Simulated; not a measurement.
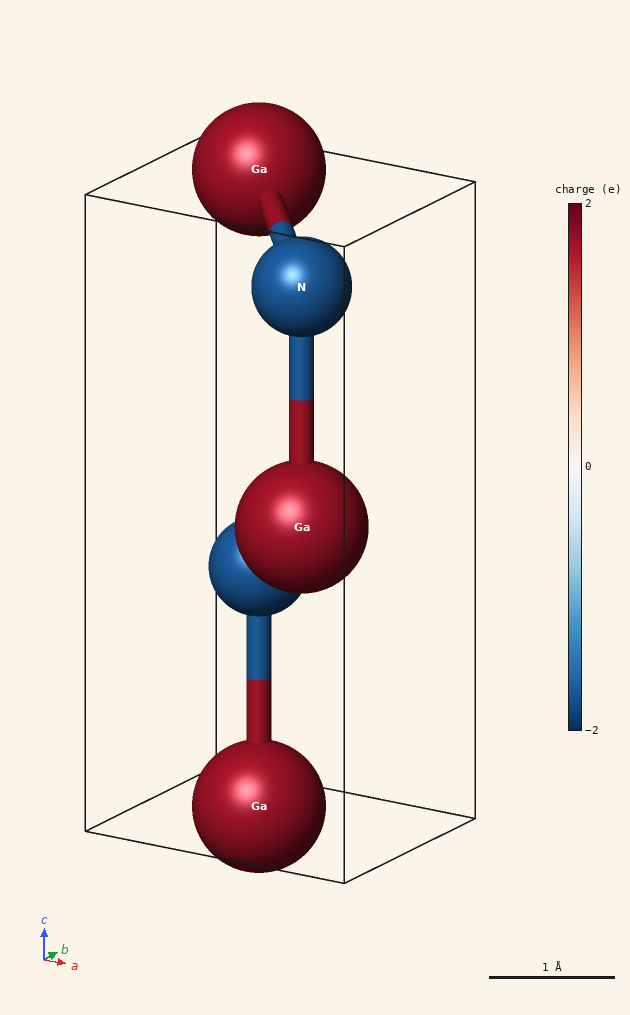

A ball-and-stick rendering, viewed slightly off an axis. The box is the simulation cell; atoms on or close to its faces, edges and corners are drawn wherever they repeat. The atoms of this GaN cell are coloured by their Bader charge.

Run with an electronic-structure code, DFT r2SCAN, scalar-relativistic, plane waves, PAW and these settings: E_cut = 500 eV, k-points on an 8×8×4 grid, Gaussian smearing of 0.05 eV, no spin polarisation.

Which element is the most positive, and which the most negative?

Answer. Most positive: Ga; most negative: N. Charges: about Ga +1.7 e; N -1.7 e.

The cell started as a structure as deposited in the Crystallography Open Database. Earlier steps of the study, as a rule a relaxation of our own, may have changed the cell and positions, so they can lie some per cent off the listed ones. The program was used for an electronic-structure calculation on it.

Time and hardware: the r2SCAN single point behind this (4 atoms in its input) took 21 s of wall time on 4 threads of Arm Neoverse V1, with a peak memory of 0.48 GiB. The host was shared, so the time is rough. The program was a development build.
